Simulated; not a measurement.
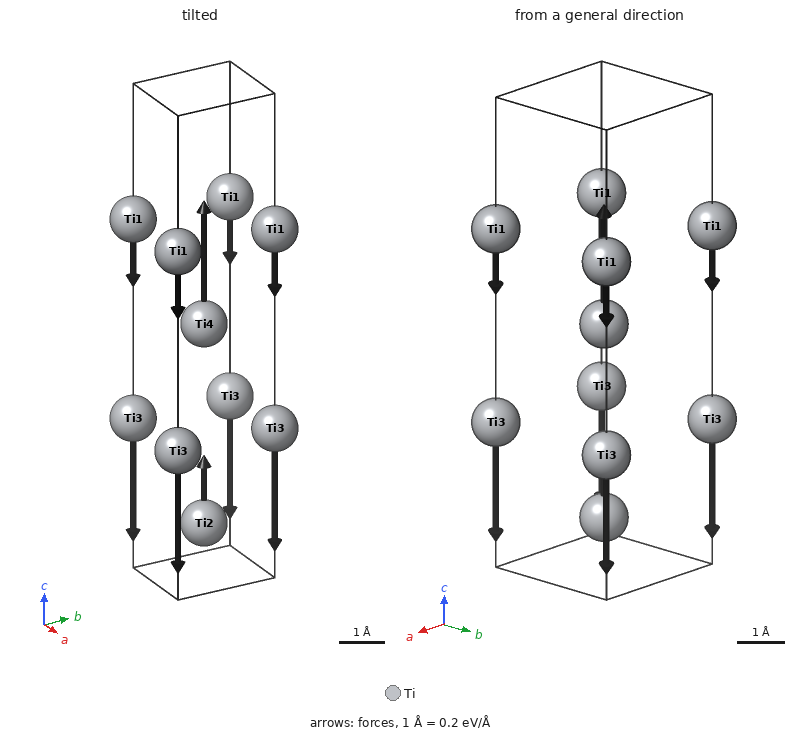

Figure: spheres-only view slightly off an axis and from a general direction. The lines enclose the simulation cell; boundary atoms appear with their images. The arrows are the computed forces on the atoms.

System: Ti. Setup: DFT PBEsol, scalar-relativistic, plane waves, PAW; 420 eV cutoff, a 17×17×5 mesh of k-points, Gaussian smearing of 0.15 eV, no spin polarisation.

### Could this be the end point of a relaxation?

No. The atoms still feel forces of up to about 0.48 eV/Å, far above a usual threshold of 0.01 to 0.03 eV/Å.

### Where is the maximum force, and how large is it?

Ti3 and Ti4, about 0.48 eV/Å.

Provenance: a measured structure from the Crystallography Open Database. The crystal was then opened or pressed together across a cut. It was the input of a calculation with the program.

Timing: the PBEsol single point behind this (4 atoms in its input) took 16 s (wall time) on 2 threads of Arm Neoverse V1, with a peak memory of 0.67 GiB. The host was shared, and the program was a development build.
